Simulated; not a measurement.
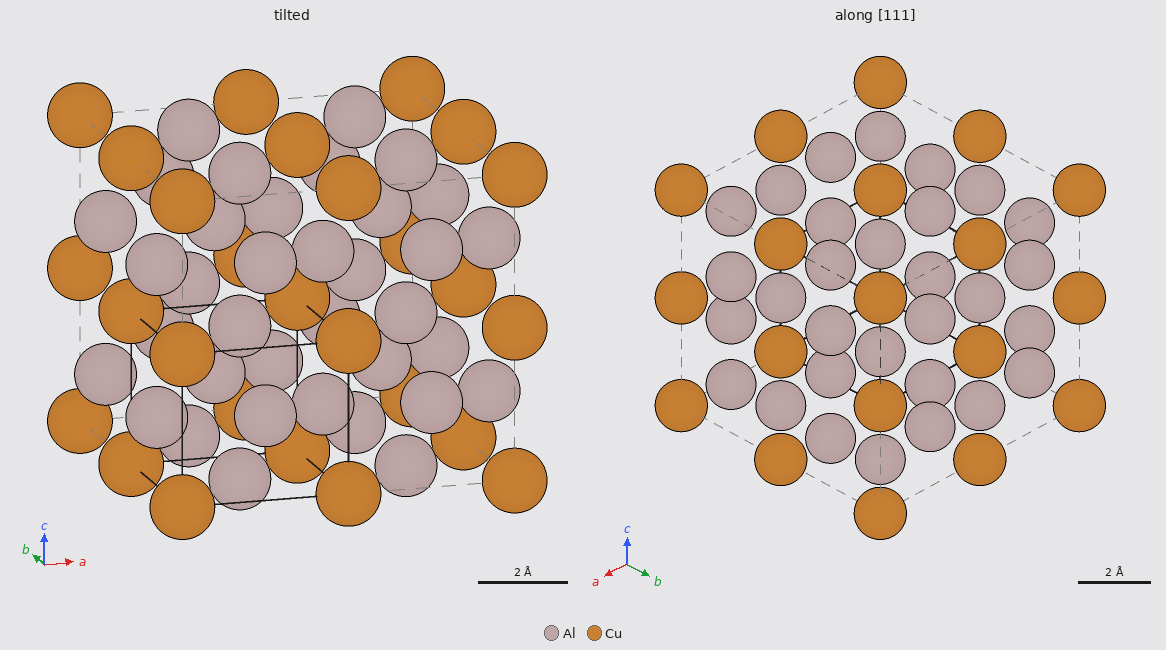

This spheres-only model is shown slightly off an axis and along [111]. The solid box is one conventional unit cell, and 2×2×2 cells are shown. Cell: a = 3.943 Å, b = 3.943 Å, c = 3.590 Å, α = 90.00°, β = 90.00°, γ = 90.00°.

Formula: Al₃Cu. The symmetry is that of P-4m2 (No. 115), on a primitive tetragonal lattice. With Z = 1, the cell contains 3 Al, 1 Cu.

The model was built from a structure listed in the Materials Project. The cell was then strained or its atoms displaced on purpose. It went into a calculation with the program.

At this level of theory the cell isn't at rest (compressed, at 12 GPa and force components up to 1.3 eV/Å), so its distances can differ from those at equilibrium, the more so the softer the solid.

The PBE single point behind this (4 atoms in its input) took 34 s of wall time on one thread (processor not recorded). The program was a development build.
